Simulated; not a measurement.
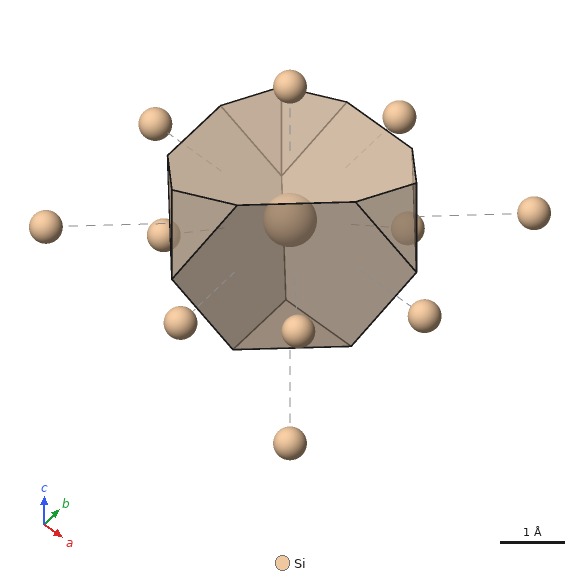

Voronoi–Dirichlet polyhedron, computed geometrically; every face belongs to one neighbour and no atomic radii are used. Central atom: Si (4f) in Si; faces take the colour of the neighbour behind them. Origin: coordinates from a relaxation with the program, DFT PBEsol, scalar-relativistic, plane waves, PAW.

Si, space group P6_3/mmc (No. 194), a = 3.825 Å, b = 3.825 Å, c = 6.324 Å, α = 90.00°, β = 90.00°, γ = 120.00°

| site | Wyckoff | x | y | z |
| --- | --- | --- | --- | --- |
| Si | 4f | 0.3333 | 0.6667 | 0.0630 |

Give the Voronoi index ⟨n3,n4,n5,n6,…⟩ (numbers of faces with 3, 4, 5, 6 … edges).

Answer. 11 faces, index ⟨7,0,0,3,0,0,1⟩.

What is the volume of this Voronoi cell?

Answer. 20.0 Å³, equal to the mean volume per atom.

Cost: a run of the PBEsol cell relaxation behind this (4 atoms in its input) took 8.7 s on one thread of Intel Xeon 6975P-C (Granite Rapids), with a peak memory of 0.44 GiB. The host was shared, so the time is rough. The program was a development build.
